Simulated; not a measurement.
System: ZnS, space group P6_3mc (No. 186).

The given structure:
```
CELL_PARAMETERS angstrom
3.81100 0.00000 0.00000
-1.90550 3.30042 0.00000
0.00000 0.00000 6.23400
ATOMIC_POSITIONS crystal
Zn 0.33333 0.66667 0.00000
Zn 0.66667 0.33333 0.50000
S 0.33333 0.66667 0.38500
S 0.66667 0.33333 0.88500
```

Calculation: homogeneous strain of a crystal along one Voigt pattern with engineering shear, fractional coordinates fixed, by plane-wave density functional theory with PAW datasets, free energies less that of the undisturbed cell, pressure positive in compression; scalar-relativistic. Level: PBE, no spin polarisation.

```
       setting                                                          value
   wave cutoff                                                         420 eV
        k mesh                                                        12×12×6
   occupations                                                       Gaussian
smearing width                                                        0.05 eV
       k shift                                         (0, 0, 0) (mesh steps)
         start                                                       as given
strain pattern  (0, 0, 0, 0, 0, 1) (xx yy zz yz xz xy with engineering shear)
```

The points at strain −0.015, −0.005, 0.01 and 0.02 follow from computed ones by symmetry.

Describe the result: the energy change, tensile stress summed over the strain pattern, pressure and gap on the k mesh against strain. The strain takes the values −0.0200, −0.0150, −0.0100, −0.0050, 0.0000, 0.0025, 0.0050, 0.0075, 0.0100, 0.0125, 0.0150, 0.0175, 0.0200.

The energy change is 1.49 meV/atom at strain −0.0200 and 1.49 meV/atom at 0.0200; the lowest computed point is at strain 0.0000 (0.00 meV/atom), in a single well. The tensile stress summed over the strain pattern rises from −1.188 GPa at strain −0.0200 to 1.188 GPa at 0.0200, and changes sign near 0.0000. The pressure goes from 2.363 GPa at strain −0.0200 to 2.363 GPa at 0.0200, not monotonically, with a low of 2.331 GPa at 0.0000. The gap on the k mesh stays open and runs from 2.220 eV at strain −0.0200 to 2.220 eV at 0.0200, with its largest value, 2.248 eV, at 0.0000.

```json
{"strain": "-0.0200", "energy change (meV/atom)": "1.49", "tensile stress summed over the strain pattern (GPa)": "-1.188", "pressure (GPa)": "2.363", "gap on the k mesh (eV)": "2.220"}
{"strain": "-0.0150", "energy change (meV/atom)": "0.84", "tensile stress summed over the strain pattern (GPa)": "-0.891", "pressure (GPa)": "2.349", "gap on the k mesh (eV)": "2.230"}
{"strain": "-0.0100", "energy change (meV/atom)": "0.37", "tensile stress summed over the strain pattern (GPa)": "-0.594", "pressure (GPa)": "2.339", "gap on the k mesh (eV)": "2.240"}
{"strain": "-0.0050", "energy change (meV/atom)": "0.09", "tensile stress summed over the strain pattern (GPa)": "-0.297", "pressure (GPa)": "2.333", "gap on the k mesh (eV)": "2.247"}
{"strain": "0.0000", "energy change (meV/atom)": "0.00", "tensile stress summed over the strain pattern (GPa)": "0.000", "pressure (GPa)": "2.331", "gap on the k mesh (eV)": "2.248"}
{"strain": "0.0025", "energy change (meV/atom)": "0.02", "tensile stress summed over the strain pattern (GPa)": "0.148", "pressure (GPa)": "2.332", "gap on the k mesh (eV)": "2.248"}
{"strain": "0.0050", "energy change (meV/atom)": "0.09", "tensile stress summed over the strain pattern (GPa)": "0.297", "pressure (GPa)": "2.333", "gap on the k mesh (eV)": "2.247"}
{"strain": "0.0075", "energy change (meV/atom)": "0.21", "tensile stress summed over the strain pattern (GPa)": "0.445", "pressure (GPa)": "2.336", "gap on the k mesh (eV)": "2.245"}
{"strain": "0.0100", "energy change (meV/atom)": "0.37", "tensile stress summed over the strain pattern (GPa)": "0.594", "pressure (GPa)": "2.339", "gap on the k mesh (eV)": "2.240"}
{"strain": "0.0125", "energy change (meV/atom)": "0.58", "tensile stress summed over the strain pattern (GPa)": "0.742", "pressure (GPa)": "2.344", "gap on the k mesh (eV)": "2.235"}
{"strain": "0.0150", "energy change (meV/atom)": "0.84", "tensile stress summed over the strain pattern (GPa)": "0.891", "pressure (GPa)": "2.349", "gap on the k mesh (eV)": "2.230"}
{"strain": "0.0175", "energy change (meV/atom)": "1.14", "tensile stress summed over the strain pattern (GPa)": "1.039", "pressure (GPa)": "2.356", "gap on the k mesh (eV)": "2.225"}
{"strain": "0.0200", "energy change (meV/atom)": "1.49", "tensile stress summed over the strain pattern (GPa)": "1.188", "pressure (GPa)": "2.363", "gap on the k mesh (eV)": "2.220"}
```

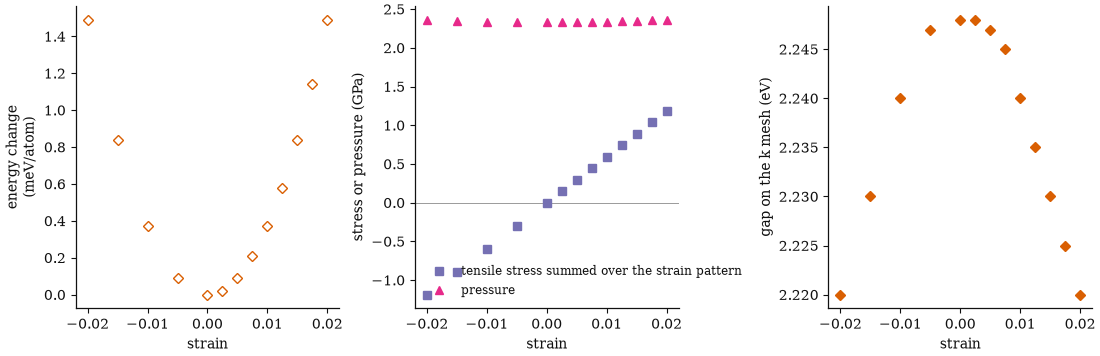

Keep in mind: reference crystal is not relaxed.

Cost: 8 of the runs behind this (PBE single point; inputs of 4 atoms) took 25 to 34 s of wall time each (median 26 s), on one thread of AMD EPYC (Zen 3) or Intel Xeon Platinum 8488C (Sapphire Rapids). Launch command: `dft run input.yaml --threads 1 --pin off --max-ram 2560MiB --backend cpu --events-out ev --progress --plain --runs-dir out`. The hosts were shared, so the times are rough. The program was a development build.
